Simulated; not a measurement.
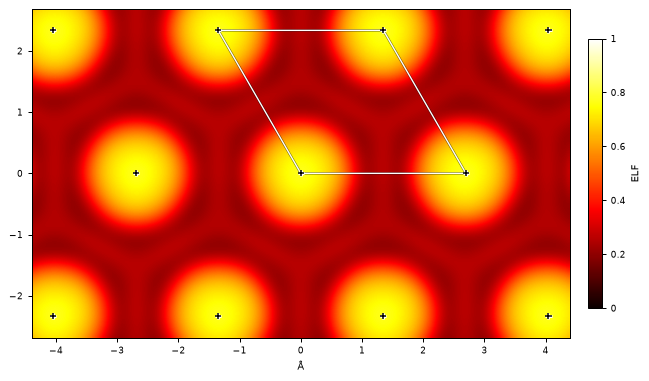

The electron localisation function on a plane through atoms (crosses mark nuclei in the plane).

The calculation used an electronic-structure code, DFT PBE, scalar-relativistic, plane waves, PAW.

Candidates:
A. Al₂O₃, a = 2.95 Å, b = 2.95 Å, c = 17.03 Å, α = 90.00°, β = 90.00°, γ = 120.00°. Space group R3m; a structure from a database of computed crystals, not necessarily the ambient phase; changed on purpose from its base cell (shift of Al1 along [0 0 1], its symmetry partners moved alike: -0.000 A in the relaxed cell; volume per atom at fixed shape 8.5620); computed pressure about 21 GPa in this cell; PAW files of the earlier set (soft_1).
B. Rh, a = 2.70 Å, b = 2.70 Å, c = 4.03 Å, α = 90.00°, β = 90.00°, γ = 120.00°. Space group P6₃/mmc; a cell that goes back to a database of computed crystals (as listed there, or changed since), not necessarily the ambient phase; computed pressure about 37 GPa in this cell; computed without spin polarisation; PAW files of the earlier set (soft_1).

> Which candidate gave the map?

Candidate B: Rh on the (001) plane of the conventional cell, which holds Rh. Rh–Rh (2.70 Å): the ELF is about 0.25 at the midpoint; no localised pair shows between them.

Of two timed runs behind this (PBE single point; inputs of 2 to 5 atoms), the shorter took 2.4 s of wall time and the longer 15 s, on one thread of AMD EPYC 9R45 (Zen 5) or Intel Xeon Platinum 8259CL (Skylake/Cascade Lake). The hosts were shared with other jobs. The program was a development build.
